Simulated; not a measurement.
```cif
data_structure
_symmetry_space_group_name_H-M 'P 1'
_symmetry_Int_Tables_number 1
_cell_length_a 3.3567
_cell_length_b 3.3567
_cell_length_c 17.7661
_cell_angle_alpha 90.000
_cell_angle_beta 90.000
_cell_angle_gamma 120.000
_cell_volume 173.36
loop_
_atom_site_label
_atom_site_type_symbol
_atom_site_fract_x
_atom_site_fract_y
_atom_site_fract_z
_atom_site_occupancy
Sr1 Sr 0.66667 0.33333 0.33333 1
Sr2 Sr 0.33333 0.66667 0.66667 1
Sr3 Sr 0.00000 0.00000 0.00000 1
Hf1 Hf 0.66667 0.33333 0.83333 1
Hf2 Hf 0.00000 0.00000 0.50000 1
Hf3 Hf 0.33333 0.66667 0.16667 1
N1 N 0.66667 0.33333 0.56597 1
N2 N 0.33333 0.66667 0.89930 1
N3 N 0.00000 0.00000 0.23263 1
N4 N 0.00000 0.00000 0.76737 1
N5 N 0.66667 0.33333 0.10070 1
N6 N 0.33333 0.66667 0.43403 1
```

Space group R-3m. The cell comes from a database of computed structures, not from a measurement.

Theory: DFT PBE, scalar-relativistic, plane waves, PAW.

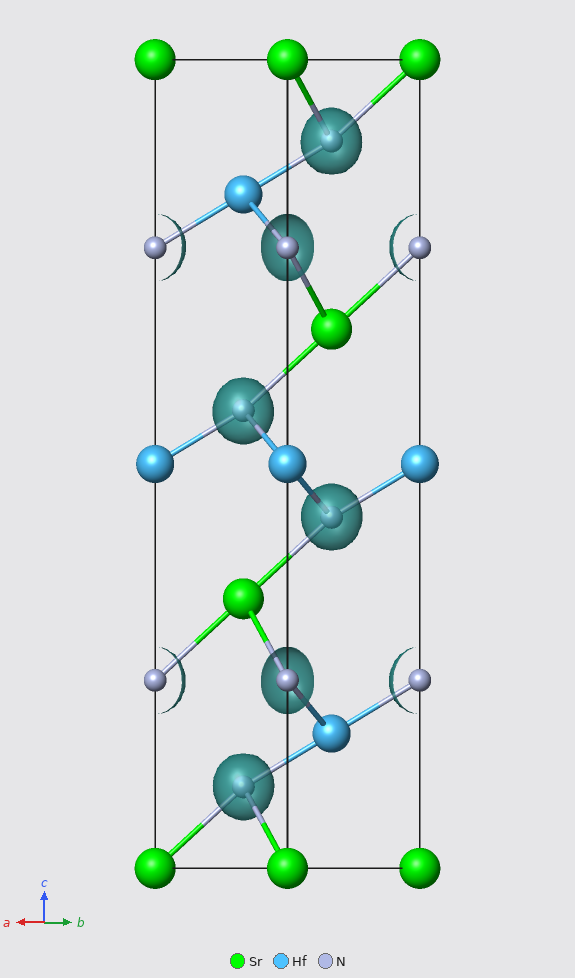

SrHfN2. Density of the Kohn–Sham states from −0.6 to 0.0 eV about the valence-band maximum (the top of the valence band), scaled to one electron a cell: teal surface at 0.08 1/Å³, in the conventional cell seen along [110].

Core electrons are frozen (PAW), so the fields are smoothed inside the atomic spheres.

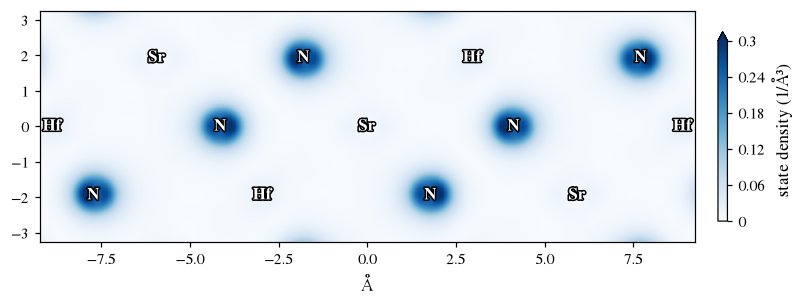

Also shown: a map on the (110) plane of the conventional cell.

### Describe these states.

Löwdin projections on the PAW files' atomic orbitals give N 2p (90 %). In space (atomic cells sized by Bader volumes) the density divides as N about 85 %, Sr about 10 % and Hf little.

Of two timed runs behind this (inputs of 4 atoms), the shorter took 38 s of wall time and the longer 70 s, on one thread of Arm Neoverse V1. Launch command: `dft run input.yaml --threads 1 --pin off --max-ram 2560MiB --backend cpu --events-out ev --progress --plain --runs-dir out`. The hosts were shared, so the times are rough. The program was a development build.
